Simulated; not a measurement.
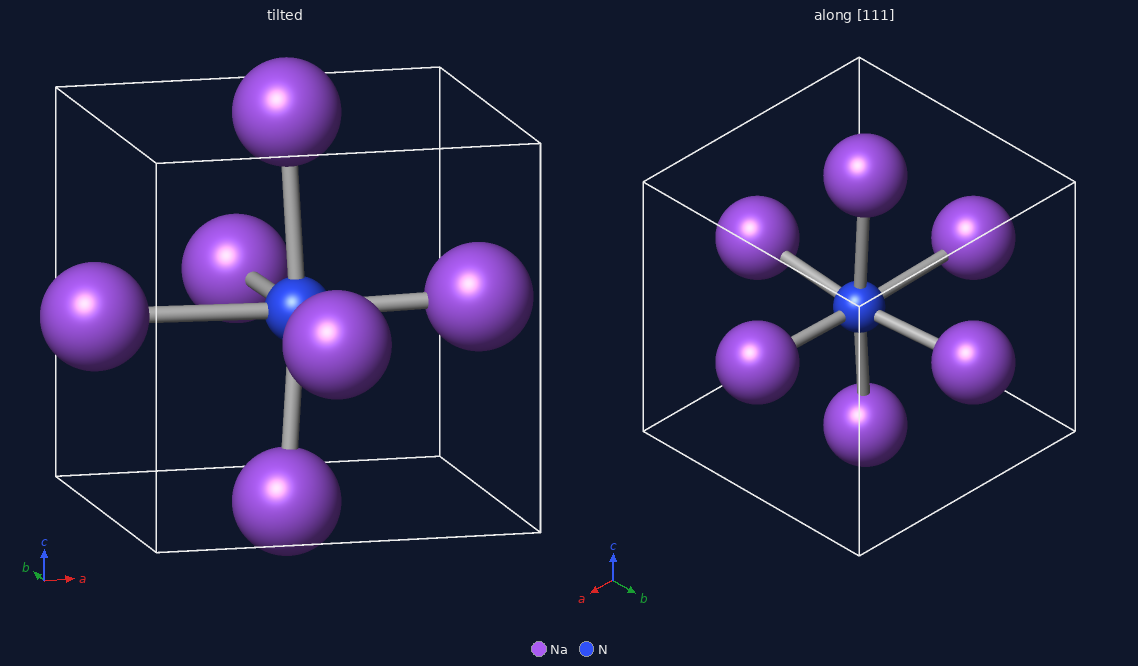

Structure drawing (ball-and-stick), viewed slightly off an axis and along [111]. Lines trace the edges of the unit cell. Cell: a = 4.725 Å, b = 4.725 Å, c = 4.725 Å, α = 90.00°, β = 90.00°, γ = 90.00°.

The structure is one of Na3N. No point symmetry survives, so the space group is P1. It is a distorted form of a primitive cubic structure, space group Pm-3m (No. 221) within 0.45 Å: ReO₃ type. The cell comprises 1 formula unit: 3 Na, 1 N. The neighbours of Na are two N in a nearly linear arrangement at about 2.2 to 2.5 Å. The coordination shell of N holds six Na in a distorted octahedral arrangement at about 2.2 to 2.5 Å. The bonds build a three-dimensional framework.

Origin of the cell: a measured structure from the Crystallography Open Database. The cell was then strained or its atoms displaced on purpose. A calculation with the program used it as input.

At this level of theory the cell isn't at rest (force components up to 0.7 eV/Å), so its distances can differ from those at equilibrium, the more so the softer the solid.

Cost: the PBE single point behind this (4 atoms in its input) took 85 s of wall time on one thread (processor not recorded). Launch command: `dft run input.yaml --threads 1 --pin off --max-ram 1331MiB --backend cpu --events-out ev --progress --plain --runs-dir out`. The program was a development build.
